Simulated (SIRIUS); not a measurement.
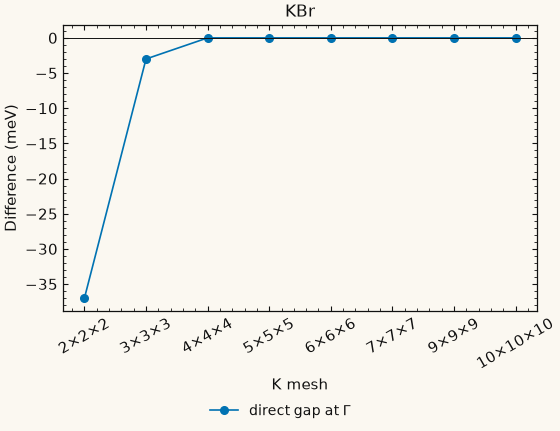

Gaps of rocksalt KBr, space group Fm-3m (No. 225), 2 atoms in the primitive cell (cubic a = 6.600 Å) as the k mesh is raised, all else fixed. The plot shows differences from the last run. Method: PBE, SPMS 1.0 PBE (norm-conserving), no spin polarisation, no spin-orbit coupling, 1030 eV cutoff, cold smearing of 0.05 eV (SIRIUS).

Which k mesh is enough for 10 meV?

Answer. The direct gap at Γ starts −37 meV from the last run and stays within 10 meV of it from 3×3×3 on.

| k mesh | direct gap at Γ (eV) |
| --- | --- |
| 2×2×2 | 4.397 |
| 3×3×3 | 4.431 |
| 4×4×4 | 4.434 |
| 5×5×5 | 4.434 |
| 6×6×6 | 4.434 |
| 7×7×7 | 4.434 |
| 9×9×9 | 4.434 |
| 10×10×10 | 4.434 |

Spin-orbit coupling is left out, which matters for Br. LDA, GGA and most meta-GGA functionals understate gaps.

Timing: 8 timed runs behind this (PBE single point; inputs of 2 atoms) took 13 to 87 s of wall time each (median 26 s), on one thread of Intel Xeon Platinum 8488C (Sapphire Rapids). The hosts were shared with other jobs.
